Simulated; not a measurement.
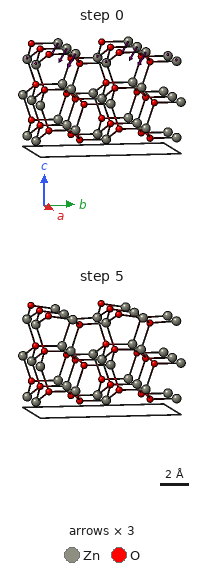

The structure of a slab of composition ZnO (cut from the P6_3mc phase) before (top) and after (bottom) a constrained relaxation, at one scale. The purple arrows give the displacements, 3 times their true length.

The picture is a ball-and-stick view of the 1 × 2 repeat of the cell, outlined in the plane, without the vacuum (origin shifted), seen slightly off an axis.

Case: clean slab, lower planes held. The slab is the (1 0 0) face of ZnO. 12 atoms are held fixed.

Computed with DFT PBE, scalar-relativistic, plane waves, PAW. Set-up: plane-wave cutoff 420 eV; k-point mesh 3 × 3 × 1; occupations gaussian; smearing width 0.05 eV; no spin polarisation; dipole correction; atoms relaxed in a fixed cell; force threshold 0.03 eV/Å; at most 70 steps.

Describe what moved and what it gained.

After 5 geometry steps the energy has fallen by 0.755 eV per cell of the calculation. Largest force component left free by the constraints: 1.4 eV/Å at the start, 0.023 eV/Å at the end. The largest moves, 0.42 Å, are those of Zn atoms. Largest moves by element: Zn 0.42 Å, O 0.07 Å. The cell stays as it was. Near-neighbour distances that change, for instance: O–Zn 2.007 → 1.863 Å, O–Zn 1.999 → 2.103 Å, O–Zn 1.999 → 1.931 Å, O–Zn 1.999 → 2.061 Å. Among the angles between lasting bonds that change: Zn–O–Zn 110.3° → 99.0°, O–Zn–O 108.7° → 118.6°, Zn–O–Zn 108.7° → 114.7°.

Cost: a run of the PBE relaxation behind this (24 atoms in its input) took 99 s of wall time on 4 threads of Arm Neoverse V2, with a peak memory of 1.9 GiB. The command was `dft run input.yaml --threads 4 --pin off --max-ram 10240MiB --backend cpu --events-out ev --progress --plain --runs-dir out`. The host was shared, so the time is rough. The program was a development build.
